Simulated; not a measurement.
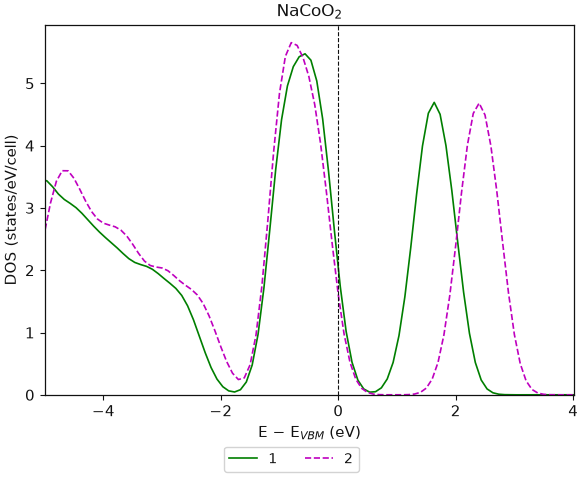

Total densities of states of NaCoO$_{2}$, space group R-3m (No. 166), 4 atoms in the primitive cell, relaxed with r2SCAN, then under −4.18 % uniaxial z strain (a = 2.882 Å, c = 14.833 Å (hexagonal axes)), by two methods on the same cell. The DOS curves are built from the levels of the k mesh with Gaussians 0.55 eV wide, which also blur the band edges; ripples of that width can come from the mesh. Each is counted from its own valence-band top.

Which curve is which? The methods: r2SCAN, PBE.

Answer. 1 is PBE; 2 is r2SCAN. PBE gives a gap of 1.02 eV and r2SCAN gives a gap of 1.80 eV.

Settings. PBE: built-in PAW set, no spin polarisation, no spin-orbit coupling, 10×10×10 k mesh, 420 eV cutoff, Fermi-Dirac smearing of 0.02 eV. r2SCAN: built-in PAW set, no spin polarisation, no spin-orbit coupling, 10×10×10 k mesh, 500 eV cutoff, fixed occupations.

Gaps are the smallest over all k points computed. The cell is at 13 GPa in PBE and 6 GPa in r2SCAN. LDA, GGA and most meta-GGA functionals understate gaps. r2SCAN: the PAW data sets were made with another functional.

Wall-clock times with 4 atoms in the input: PBE single point, 2 s; r2SCAN single point, 5.3 s. They ran on 4 threads of Arm Neoverse V1. Each time covers all that its run computed. The hosts were shared, so the times are rough. The program was a development build.
